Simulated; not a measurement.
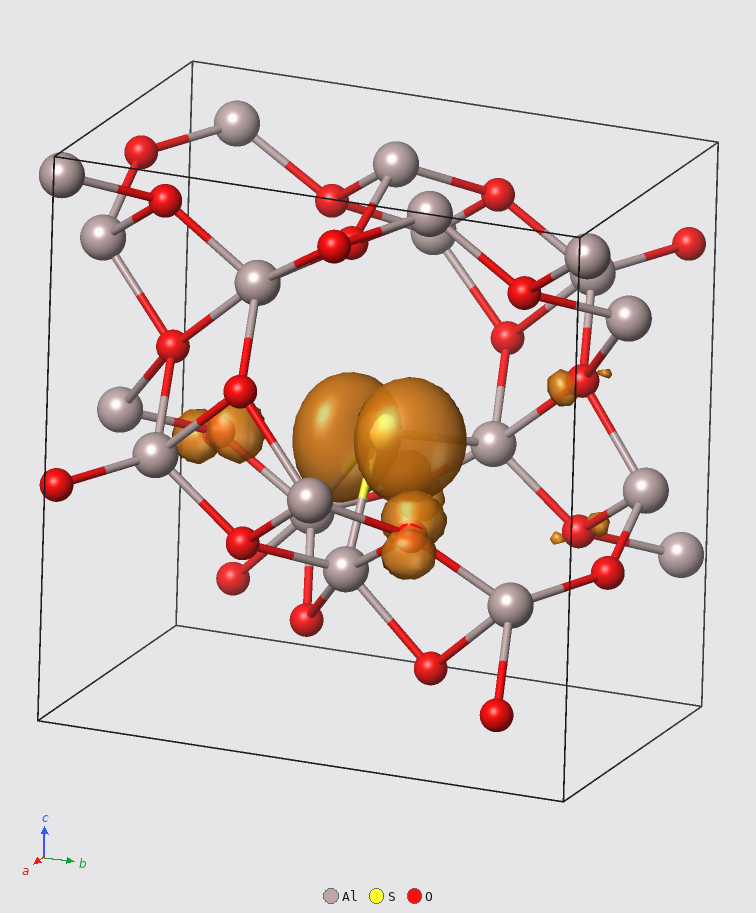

Figure 1: S on an oxygen site in Al2O3 (40-site supercell, relaxed). Density of the Kohn–Sham states between −2.05 and −1.82 eV from the Fermi level (set midway between the highest filled and lowest empty level), scaled to one electron: orange surface at 0.04 1/Å³, in the supercell (defect at the centre) seen slightly off an axis.

Host space group C2/c; k mesh 2×2×2, Gaussian smearing of 0.05 eV; spin-polarised. The S atom has relaxed 0.8 Å away from where it was put; distances are from its end position. The host cell comes from a database of computed structures, not from a measurement. Periodic copies of the defect are only 7.7 Å apart, so its states may overlap. The defect started at one place with small seeded moments; other sites and spin states weren't tried.

These are results of DFT PBE, scalar-relativistic, plane waves, PAW, not measurements.

In a PAW calculation such maps are meaningful between the atoms, not at the nuclei.

Is this a localised defect state, and where does it sit?

Answer. The summed density of these states is localised: about 95 % of it stands above the even share that like atoms far from the site hold, and about 60 % lies on the four atoms within 2.4 Å of the site, out of 40. The largest shares are on the S atom at the site (60 %), two O atoms 3.0 Å from the site (20 % together) and one O atom 2.9 Å from the site (under 10 %).
Shares are sums over atomic cells sized by the Bader volumes.
Projected on a minimal set of atomic orbitals, a measure other than the cells, its character is S 3p (60 %) and O 2p (35 %).
The window holds 2 spin-orbitals, filled.
The perfect supercell's gap on this k mesh is 4.6 eV (semilocal functionals narrow gaps, and a coarse mesh can miss the band edges).

Run times: 9 s (state densities), 2.6 s (perfect supercell) and 98 s (neutral defect), on 4 threads of Intel(R) Xeon(R) 6975P-C (Granite Rapids) (shared host).
